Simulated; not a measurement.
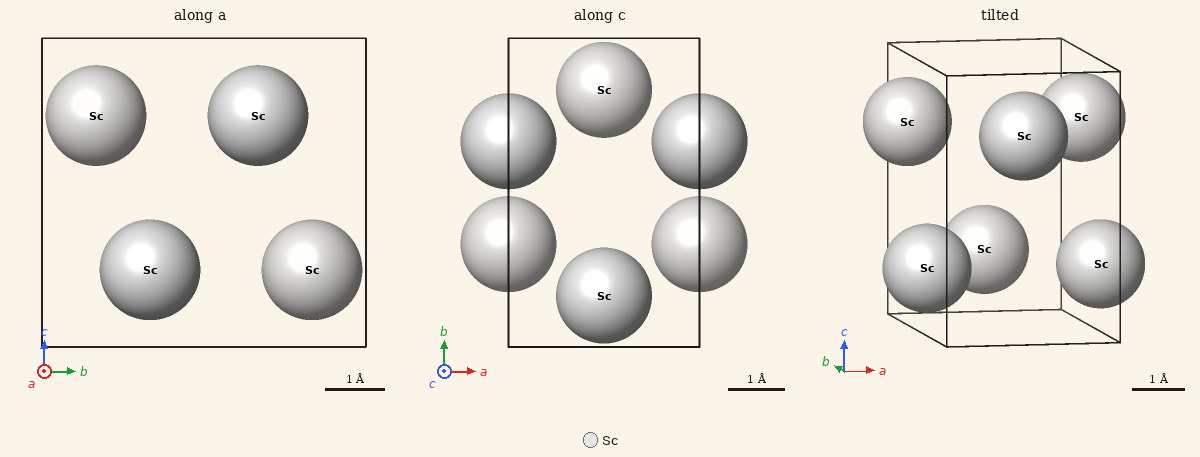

The image is a spheres-only drawing of a crystal, viewed along the a axis, along the c axis and slightly off an axis. One conventional unit cell is framed, with atoms on its boundary repeated. Cell: a = 3.425 Å, b = 5.530 Å, c = 5.268 Å, α = 90.00°, β = 90.00°, γ = 90.00°.

- The element is scandium.
- It is base-centred orthorhombic, space group Cmcm (No. 63).
- The cell holds four atoms.
- The Sc atoms are each bonded to twelve Sc in a distorted anticuboctahedral arrangement at about 3.2 to 3.4 Å.

The cell started as a structure as deposited in the Crystallography Open Database. The cell was then strained or its atoms displaced on purpose. The program was used for an electronic-structure calculation on it.

Cost: the PBEsol single point behind this (2 atoms in its input) took 22 s (wall time) on one thread of Arm Neoverse V1, with a peak memory of 0.57 GiB. The host was shared, and the program was a development build.
